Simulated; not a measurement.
**Geometry relaxation, with input and output: Ti (part 1 of 2)**

Ti (slab, 5 atoms in the cell), computed with DFT PBE, scalar-relativistic, plane waves, PAW, PAW set soft_1, no spin polarisation.

The structure derives from an entry of the Crystallography Open Database. The input holds or restrains some coordinates. Figures and captions count atoms from 1; the log counts them from 0 in places.

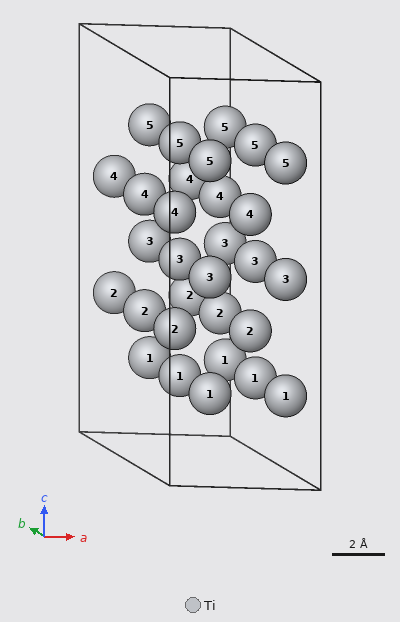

*The structure as given in the input (spheres-only view of the 2 × 3 repeat of the cell, with the vacuum cut short, seen slightly off an axis; atoms are numbered from 1 in the order of the input). An atom can appear more than once, as a periodic image.*

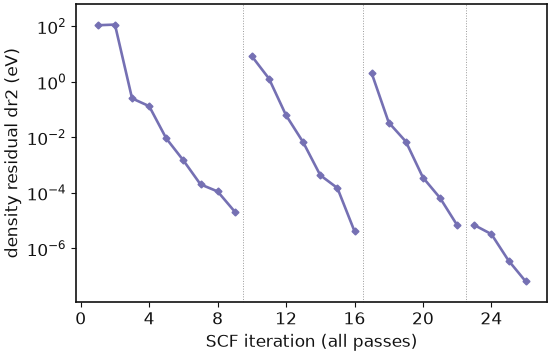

*Convergence of the self-consistent field: density residual dr2 against the SCF iteration. The dotted lines part the SCF passes of the relaxation: geometry steps, rejected trials and re-solves on a re-selected basis.*

The passes take 9, 7, 6 and 4 iterations.

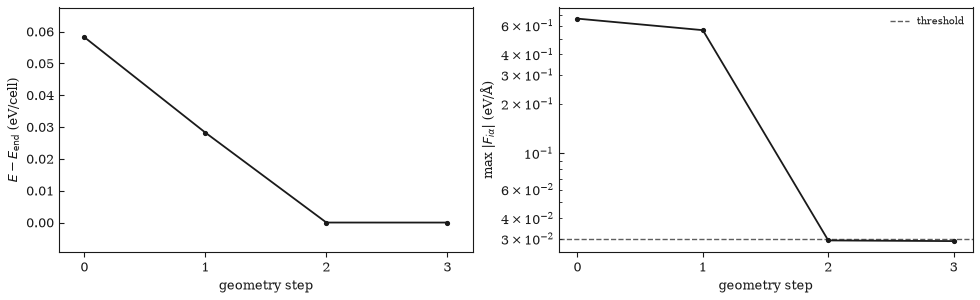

*Progress of the restrained relaxation, step by step (the first geometry is step 0 here and step 1 in the log).*

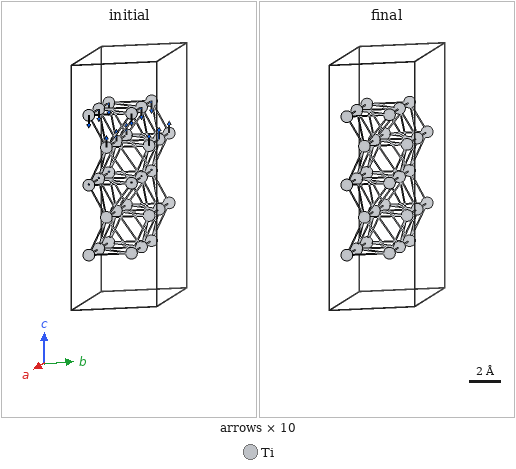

*Before (left) and after (right) the restrained relaxation, at one scale (ball-and-stick view of the 3 × 2 repeat of the cell, with the vacuum cut short, seen slightly off an axis). The blue arrows give the displacements, magnified 10 times.*

Over 3 geometry steps the energy falls by 58.3 meV per cell of the calculation. Largest force component left free by the constraints: 0.66 eV/Å at the start, 0.029 eV/Å at the end. Ti5 moves most: 0.089 Å. The cell stays as it was. Among the contacts that change: Ti4–Ti5 2.878 → 2.740 Å, Ti3–Ti4 2.878 → 2.934 Å, Ti2–Ti3 2.878 → 2.891 Å. (Atoms are counted from 1 in the order of the input.)

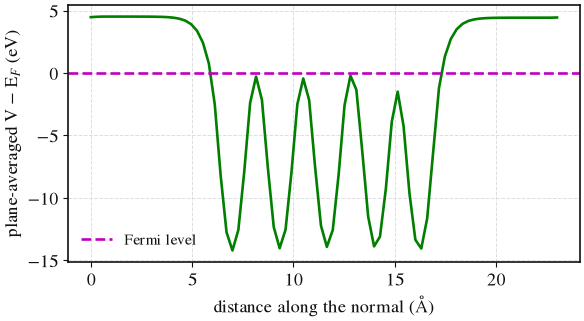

*Plane average of the electrostatic potential energy of an electron across the cell, from the Fermi level.*

The vacuum level lies 4.43 eV above the Fermi level on the upper side and 4.52 eV on the lower.

The input and output of the run follow.

Input
```yaml
crystal:
  lattice:
    - [2.9381632086, 0.0, 0.0]
    - [-1.4690816043, 2.5445239791, 0.0]
    - [0.0, 0.0, 23.300930837]
  atoms:
    - { symbol: Ti, position: [0.6666666667, 0.3333333333, 0.3004171829] }
    - { symbol: Ti, position: [0.3333333333, 0.6666666667, 0.4002085914] }
    - { symbol: Ti, position: [0.6666666667, 0.3333333333, 0.5] }
    - { symbol: Ti, position: [0.3333333333, 0.6666666667, 0.5997914086] }
    - { symbol: Ti, position: [0.6666666667, 0.3333333333, 0.6995828171] }
basis:
  ecutwfc: 420
kpoints:
  mp_grid: { grid: [12, 12, 1] }
hamiltonian:
  xc: pbe
  pseudopotentials: { kind: paw, paw: { folder: soft_1 } }
scf:
  occupations: { method: gaussian, width: 0.1 }
output:
  forces: true
  eigenvalues: true
relax:
  adjacent_minimum: "off"
  f_tol: 0.03
  max_steps: 50
  constraints: [{ sites: [0, 1] }]
efield:
  axis: 3
  dipole_correction: true
  ramp_width: 0.04
```

Run as:
```bash
dft run input.yaml --threads 1 --pin off --max-ram 3072MiB --backend cpu --events-out ev --progress --plain --runs-dir out
```

Log
```
Engine: dft, aarch64-unknown-linux-gnu
Pseudopotentials: kind: paw
Pseudopotential: Ti, paw, valence charge 12, recommended cutoff 420 eV (normal), [file]
Functional definition: PBE
  parameter kappa = 0.804
  parameter beta = 0.06672455060314922
  exchange = pbe_x(kappa = kappa, mu = beta*pi^2/3)
  correlation = pbe_c(beta = beta)
Crystal: 5 atoms, lattice volume = 174.203 Å³
Basis set: ecut = 420 eV, 3353 PW (Γ), exchange–correlation on 40×40×320 points (8 copies of the dense FFT grid, shifted against one another)
Bands: 36, of which v1, the nominal top of the filled ones, is band 30 counted from 1 (29 counted from 0)
Symmetry: 6 space group operations
k-points: 19 of 144 (time reversal used)
Non-local potential: Ti, projectors of the file, l = 0: 3, l = 1: 2, l = 2: 3, l = 3: 1
PAW form: soft (Blöchl's): semilocal exchange-correlation on the pseudo side does not see the compensation charge
PAW one-centre angular grid: Ti, 590 points (default); XC on 64 Gauss nodes
Initial density: superposition of atomic densities (neutral atoms: chi_scale 0, normalization atom)
Initial wavefunctions: pseudopotential atomic-orbital guess
Functional: x = pbe(κ = 0.804, μ = 0.2195149727645171), c = pbe(β = 0.06672455060314922)
SCF iter   1: F=—  HF=-12500.371392 eV  |F-HF|=—  |Δ(HF+E_count)|=         —  Δρ=6.43e-2  dr2=1.09e2  ethr=3.10e-3  p=0.000 e·Å  D=8.80e-14 V/Å  ΔV_dip=-0.00 eV  dr2_dipole=1.13e-9  V_vac-E_F(+/−)=8.00/8.00 eV  ⟨swp⟩=9.2  Hψ=3250  notcnv=0
efield: sawtooth ramp at fractional position 0.9800 (placed from the atoms, in the widest stretch of the axis that holds none; the zero of the levels goes with the place), width 0.0400; the density the first Hamiltonian is built on has a dipole p = 0.000 e·Å; the dipole correction subtracts the counter field D = 8.80e-14 V/Å, which shifts the + side's vacuum level by -0.00 eV against the − side's; the planar-averaged density in the ramp window peaks in size at 1.9e-6 e/Å³
preconditioner: auto → LDOS  [metal: Δε(μ)=0.026 eV  Ē_g=2.633 eV  σ=0.100 eV  W_gap=0.15  n_scr=16 (ndim 8)  ℏωp=12.6 eV  f_vac=0.417  D(μ)=8.35/eV (n_scr^D=86)  β→1.0]
SCF iter   2: F=—  HF=-12499.674631 eV  |F-HF|=—  |Δ(HF+E_count)|=   6.97e-1  Δρ=6.58e-2  dr2=1.15e2  ethr=3.10e-3  p=0.000 e·Å  D=2.57e-5 V/Å  ΔV_dip=-0.00 eV  dr2_dipole=2.43e-6  V_vac-E_F(+/−)=2.04/2.04 eV  ⟨swp⟩=6.3  Hψ=2373  notcnv=0  defer=4
SCF iter   3: F=—  HF=-12496.385884 eV  |F-HF|=—  |Δ(HF+E_count)|=    3.29e0  Δρ=9.09e-3  dr2=2.53e-1  ethr=3.10e-3  p=-0.000 e·Å  D=-9.01e-6 V/Å  ΔV_dip=0.00 eV  dr2_dipole=4.78e-8  V_vac-E_F(+/−)=4.86/4.86 eV  ⟨swp⟩=5.4  Hψ=1863  notcnv=0  defer=13
SCF iter   4: F=—  HF=-12496.409116 eV  |F-HF|=—  |Δ(HF+E_count)|=   2.32e-2  Δρ=4.52e-3  dr2=1.33e-1  ethr=4.21e-4  p=-0.000 e·Å  D=-2.79e-5 V/Å  ΔV_dip=0.00 eV  dr2_dipole=3.66e-8  V_vac-E_F(+/−)=4.75/4.75 eV  ⟨swp⟩=2.7  Hψ=1061  notcnv=0  defer=7
SCF iter   5: F=—  HF=-12496.409951 eV  |F-HF|=—  |Δ(HF+E_count)|=   8.36e-4  Δρ=1.96e-3  dr2=9.13e-3  ethr=2.21e-4  p=-0.000 e·Å  D=-1.93e-5 V/Å  ΔV_dip=0.00 eV  dr2_dipole=1.42e-7  V_vac-E_F(+/−)=4.65/4.65 eV  ⟨swp⟩=3.1  Hψ=1033  notcnv=0  defer=6
SCF iter   6: F=—  HF=-12496.409893 eV  |F-HF|=—  |Δ(HF+E_count)|=   5.83e-5  Δρ=6.18e-4  dr2=1.48e-3  ethr=1.52e-5  p=-0.000 e·Å  D=-1.46e-5 V/Å  ΔV_dip=0.00 eV  dr2_dipole=1.88e-8  V_vac-E_F(+/−)=4.61/4.61 eV  ⟨swp⟩=3.4  Hψ=1151  notcnv=0  defer=5
SCF iter   7: F=—  HF=-12496.410492 eV  |F-HF|=—  |Δ(HF+E_count)|=   5.99e-4  Δρ=2.54e-4  dr2=2.03e-4  ethr=2.47e-6  p=-0.000 e·Å  D=-4.39e-6 V/Å  ΔV_dip=0.00 eV  dr2_dipole=4.69e-9  V_vac-E_F(+/−)=4.54/4.54 eV  ⟨swp⟩=2.2  Hψ=842  notcnv=0  defer=5
SCF iter   8: F=—  HF=-12496.410501 eV  |F-HF|=—  |Δ(HF+E_count)|=   9.15e-6  Δρ=1.32e-4  dr2=1.13e-4  ethr=3.38e-7  p=-0.000 e·Å  D=-7.27e-7 V/Å  ΔV_dip=0.00 eV  dr2_dipole=5.69e-11  V_vac-E_F(+/−)=4.52/4.52 eV  ⟨swp⟩=2.8  Hψ=1224  notcnv=0  defer=5
SCF iter   9: F=-12496.410488 eV  HF=-12496.410506 eV  |F-HF|=1.72e-5  |Δ(HF+E_count)|=   4.33e-6  Δρ=3.53e-5  dr2=2.12e-5  ethr=3.75e-8  p=0.000 e·Å  D=5.05e-8 V/Å  ΔV_dip=-0.00 eV  dr2_dipole=2.77e-10  V_vac-E_F(+/−)=4.51/4.51 eV  ⟨swp⟩=11.1  Hψ=3472  notcnv=0
SCF 1 converged in 9 iterations: F = -12496.410488 eV  dr2 = 2.12e-5
  greatest PAW one-centre occupation: 0.999 electrons in one spin orbital (limit 2), on the Ti atom at site 2 (counted from 0), in its partial waves of l = 0
relax step   1: F+E_penalty+E_count = -12496.41048845 eV  Δ(F+E_penalty+E_count) = +0.000e0 eV  max|allowed force component| = 6.614e-1 eV/Å  Δτ_max = 0.0000 Å  (9 SCF iters, dr2 threshold 2.25e-5 eV, accepted)
Initial density: handed on by an earlier stage of this run
Initial wavefunctions: those handed on with the density
SCF iter   1: F=—  HF=-12496.636197 eV  |F-HF|=—  |Δ(HF+E_count)|=         —  Δρ=1.88e-2  dr2=8.38e0  ethr=3.10e-3  p=-0.000 e·Å  D=-9.55e-7 V/Å  ΔV_dip=0.00 eV  dr2_dipole=3.01e0  V_vac-E_F(+/−)=4.55/4.55 eV  ⟨swp⟩=5.4  Hψ=1845  notcnv=0  defer=2
efield: sawtooth ramp at fractional position 0.9800 (handed on by an earlier solve), width 0.0400; the density the first Hamiltonian is built on has a dipole p = -0.000 e·Å; the dipole correction subtracts the counter field D = -9.55e-7 V/Å, which shifts the + side's vacuum level by +0.00 eV against the − side's; the planar-averaged density in the ramp window peaks in size at 8.0e-6 e/Å³
preconditioner: auto → LDOS  [metal: Δε(μ)=0.010 eV  Ē_g=2.173 eV  σ=0.100 eV  W_gap=0.05  n_scr=16 (ndim 8)  ℏωp=12.6 eV  f_vac=0.439  D(μ)=7.88/eV (n_scr^D=86)  β→1.0]
SCF iter   2: F=—  HF=-12496.497057 eV  |F-HF|=—  |Δ(HF+E_count)|=   1.39e-1  Δρ=1.24e-2  dr2=1.31e0  ethr=3.10e-3  p=0.014 e·Å  D=1.48e-2 V/Å  ΔV_dip=-0.34 eV  dr2_dipole=2.52e-4  V_vac-E_F(+/−)=4.19/4.53 eV  ⟨swp⟩=2.5  Hψ=1147  notcnv=0
SCF iter   3: F=—  HF=-12496.445447 eV  |F-HF|=—  |Δ(HF+E_count)|=   5.16e-2  Δρ=2.82e-3  dr2=6.22e-2  ethr=2.18e-3  p=0.007 e·Å  D=6.83e-3 V/Å  ΔV_dip=-0.16 eV  dr2_dipole=1.29e-2  V_vac-E_F(+/−)=4.37/4.53 eV  ⟨swp⟩=2.4  Hψ=1062  notcnv=0  defer=1
SCF iter   4: F=—  HF=-12496.440186 eV  |F-HF|=—  |Δ(HF+E_count)|=   5.26e-3  Δρ=7.75e-4  dr2=6.67e-3  ethr=1.04e-4  p=0.007 e·Å  D=7.10e-3 V/Å  ΔV_dip=-0.17 eV  dr2_dipole=3.64e-3  V_vac-E_F(+/−)=4.35/4.52 eV  ⟨swp⟩=2.1  Hψ=998  notcnv=0  defer=1
SCF iter   5: F=—  HF=-12496.440405 eV  |F-HF|=—  |Δ(HF+E_count)|=   2.19e-4  Δρ=2.93e-4  dr2=4.33e-4  ethr=1.11e-5  p=0.007 e·Å  D=6.91e-3 V/Å  ΔV_dip=-0.16 eV  dr2_dipole=2.20e-6  V_vac-E_F(+/−)=4.36/4.52 eV  ⟨swp⟩=1.8  Hψ=780  notcnv=0  defer=1
SCF iter   6: F=—  HF=-12496.440456 eV  |F-HF|=—  |Δ(HF+E_count)|=   5.17e-5  Δρ=1.26e-4  dr2=1.50e-4  ethr=7.22e-7  p=0.007 e·Å  D=6.80e-3 V/Å  ΔV_dip=-0.16 eV  dr2_dipole=7.35e-5  V_vac-E_F(+/−)=4.36/4.52 eV  ⟨swp⟩=2.0  Hψ=868  notcnv=0  defer=1
SCF iter   7: F=-12496.440485 eV  HF=-12496.440483 eV  |F-HF|=2.44e-6  |Δ(HF+E_count)|=   2.66e-5  Δρ=4.82e-5  dr2=4.17e-6  ethr=4.56e-8  p=0.006 e·Å  D=6.63e-3 V/Å  ΔV_dip=-0.15 eV  dr2_dipole=3.89e-7  V_vac-E_F(+/−)=4.36/4.52 eV  ⟨swp⟩=7.7  Hψ=2815  notcnv=0
SCF 2 converged in 7 iterations: F = -12496.440485 eV  dr2 = 4.17e-6
relax step   2: F+E_penalty+E_count = -12496.44048548 eV  Δ(F+E_penalty+E_count) = -3.000e-2 eV  max|allowed force component| = 5.625e-1 eV/Å  Δτ_max = 0.1455 Å  (7 SCF iters, dr2 threshold 2.73e-5 eV, accepted)
```

A run of the PBE relaxation behind this (5 atoms in its input) took 44 s on one thread of Arm Neoverse V2, with a peak memory of 0.38 GiB. The host was shared, so the time is rough. The program was a development build.
